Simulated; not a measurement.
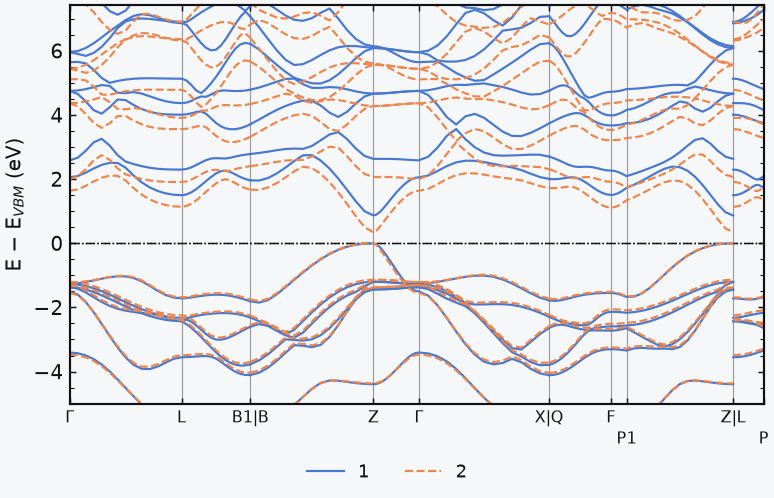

Band structures of InSe, space group R3m, 4 atoms in the primitive cell (a = 4.000 Å, c = 25.320 Å (hexagonal axes)), by two methods on the same cell. Each is counted from its own valence-band top.

Which curve is which? The methods: r2SCAN, PBEsol.

Answer. 1 is r2SCAN; 2 is PBEsol. r2SCAN gives a gap of 0.87 eV along the path and PBEsol gives a gap of 0.34 eV along the path.

Settings. r2SCAN: built-in PAW, no spin polarisation, no spin-orbit coupling, 8×8×8 k mesh, 500 eV cutoff, Fermi-Dirac smearing of 0.05 eV. PBEsol: built-in PAW, no spin polarisation, no spin-orbit coupling, 8×8×8 k mesh, 420 eV cutoff, Fermi-Dirac smearing of 0.05 eV.

In reduced coordinates of the cell that was run, L is (0.5, 0, 0), B1 is (0.5, 0.179, −0.179), B is (0.821, 0.5, 0.179), Z is (0.5, 0.5, 0.5), X is (0.34, 0, −0.34), Q is (0.66, 0.34, 0), F is (0.5, 0.5, 0), P1 is (0.66, 0.66, 0.179) and P is (0.821, 0.34, 0.34). Spin-orbit coupling is left out, which matters for In and Se. The PAW data sets were made with another functional. LDA, GGA and most meta-GGA functionals understate gaps.

Wall-clock times with 4 atoms in the input: r2SCAN band structure, 52 s on 2 threads of Arm Neoverse V2; PBEsol band structure, 61 s on one thread of Intel Xeon at 2.3 GHz. This isn't a like-for-like benchmark. The hosts were shared, and the program was a development build.
